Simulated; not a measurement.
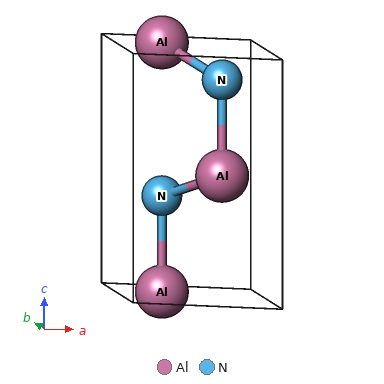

System: AlN, space group P6_3mc (No. 186). The picture shows the conventional cell.

Structure:
```yaml
crystal:
  lattice:
    - [3.11100, 0.00000, 0.00000]
    - [-1.55550, 2.69420, 0.00000]
    - [0.00000, 0.00000, 4.97800]
  atoms:
    - { symbol: Al, position: [0.33333, 0.66667, 0.00000] }
    - { symbol: Al, position: [0.66667, 0.33333, 0.50000] }
    - { symbol: N, position: [0.33333, 0.66667, 0.38500] }
    - { symbol: N, position: [0.66667, 0.33333, 0.88500] }
```

Input of one of the runs behind the figure:
```
crystal:
  lattice:
    - [3.1213377828, 0.0, 0.0]
    - [-1.5606688914, 2.7031578137, 0.0]
    - [0.0, 0.0, 4.9945383275]
  atoms:
    - { symbol: Al, position: [0.3333333333, 0.6666666667, 0.0] }
    - { symbol: Al, position: [0.6666666667, 0.3333333333, 0.5] }
    - { symbol: "N", position: [0.3333333333, 0.6666666667, 0.385] }
    - { symbol: "N", position: [0.6666666667, 0.3333333333, 0.885] }
kpoints:
  mp_grid: { grid: [11, 11, 6] }
  band_path:
    path:
      - [0.0, 0.0, 0.0]
      - [0.5, 0.0, 0.0]
      - [0.3333333333, 0.3333333333, 0.0]
      - [0.0, 0.0, 0.0]
      - [0.0, 0.0, 0.5]
      - [0.5, 0.0, 0.5]
      - [0.3333333333, 0.3333333333, 0.5]
      - [0.0, 0.0, 0.5]
      - [0.5, 0.0, 0.5]
    npoints: 5
scf:
  occupations: { method: fermi_dirac, width: 0.02 }
hamiltonian:
  xc: pbe
  pseudopotentials: { kind: all_electron, lapw: { basis_error: 0.001 } }
output:
  forces: true
  stress: true
  eigenvalues: true
```

Run as:
```bash
dft run input.yaml --threads 1 --pin off --max-ram 4096MiB --backend cpu --events-out ev --progress --plain --runs-dir out
```

Calculation: periodic Kohn-Sham DFT of a crystal at fixed atoms, scaled to the stated factor times the given cell; pressure positive in compression, energy less spherical unpolarised free atoms. Level: PBE.

```csv
setting,value
method,all-electron LAPW
relativity,scalar
k mesh,11×11×6
occupations,Fermi–Dirac
smearing width,0.02 eV
basis error target,1 (meV/atom)
nucleus,Gaussian
```

V(given) is 10.43 Å³/atom.

Describe the result: the energy less free atoms and pressure against V/V(given). The V/V(given) takes the values 0.94, 0.98, 1.01, 1.04.

The energy less free atoms is −7.3960 eV/atom at V/V(given) 0.94 and −7.4385 eV/atom at 1.04; the lowest computed point is at V/V(given) 1.01 (−7.4403 eV/atom), and no other minimum shows. The pressure falls from 18.5 GPa at V/V(given) 0.94 to −3.6 GPa at 1.04, and changes sign near 1.02.

```json
{"V/V(given)": "0.94", "energy less free atoms (eV/atom)": "-7.3960", "pressure (GPa)": "18.5"}
{"V/V(given)": "0.98", "energy less free atoms (eV/atom)": "-7.4305", "pressure (GPa)": "8.3"}
{"V/V(given)": "1.01", "energy less free atoms (eV/atom)": "-7.4403", "pressure (GPa)": "1.9"}
{"V/V(given)": "1.04", "energy less free atoms (eV/atom)": "-7.4385", "pressure (GPa)": "-3.6"}
```

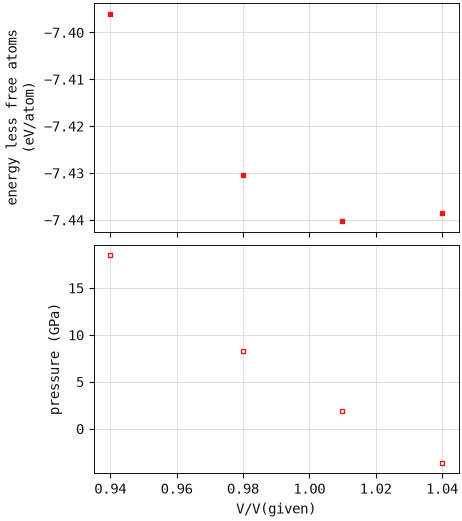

Note: the atomic fractions, and in a volume scan the shape, are frozen while scaling, which makes layered, chain and framework solids too stiff.

Cost: 4 timed runs behind this (inputs of 4 atoms) took 19 to 20 s of wall time each, on one thread of Intel Xeon 6975P-C (Granite Rapids). The hosts were shared, and the program was a development build.
